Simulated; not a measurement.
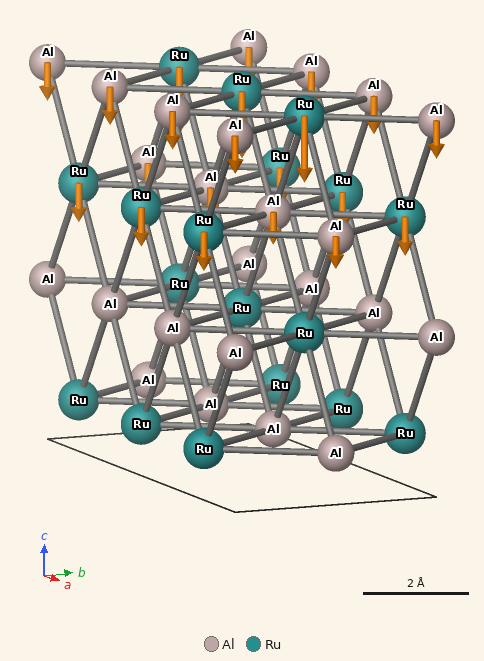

A constrained relaxation of a slab of composition AlRu (cut from the Pm-3m phase). The starting structure is drawn; orange arrows show the displacements, 30 times their true length.

A ball-and-stick model of the 3 × 1 repeat of the cell, outlined in the plane, without the vacuum, seen slightly off an axis.

Case: clean slab, lower half held. The slab is the (1 1 0) face of AlRu. 4 atoms are held fixed.

Method: DFT PBEsol, scalar-relativistic, plane waves, PAW. Settings: plane-wave cutoff 420 eV; k-point mesh 10 × 7 × 1; occupations gaussian; smearing width 0.1 eV; no spin polarisation; dipole correction; atoms relaxed in a fixed cell; force threshold 0.03 eV/Å; at most 70 steps.

> Atoms of which element are displaced furthest, and by how much?

Ruthenium: up to 0.043 Å, against 0.025 Å for aluminium.

> What happened in the run?

The atom that moves furthest is a Ru atom (0.043 Å along the normal (−c)). Largest moves by element: Ru 0.043 Å, Al 0.025 Å. The cell stays as it was. Some distances before and after: Al–Ru 2.578 → 2.560 Å. Over 1 accepted move (2 points after the start) the energy falls by 5.0 meV per cell of the calculation. The largest force component left free by the constraints goes from 0.17 to 0.03 eV/Å. 1 step only repeated the SCF at the same geometry.

Timing: a run of the PBEsol relaxation behind this (8 atoms in its input) took 1.9 min of wall time on one thread of AMD EPYC 7R43 (Zen 3), with a peak memory of 0.63 GiB. The command was `dft run input.yaml --threads 1 --pin off --max-ram 2560MiB --backend cpu --events-out ev --progress --plain --runs-dir out`. The host was shared with other jobs. The program was a development build.
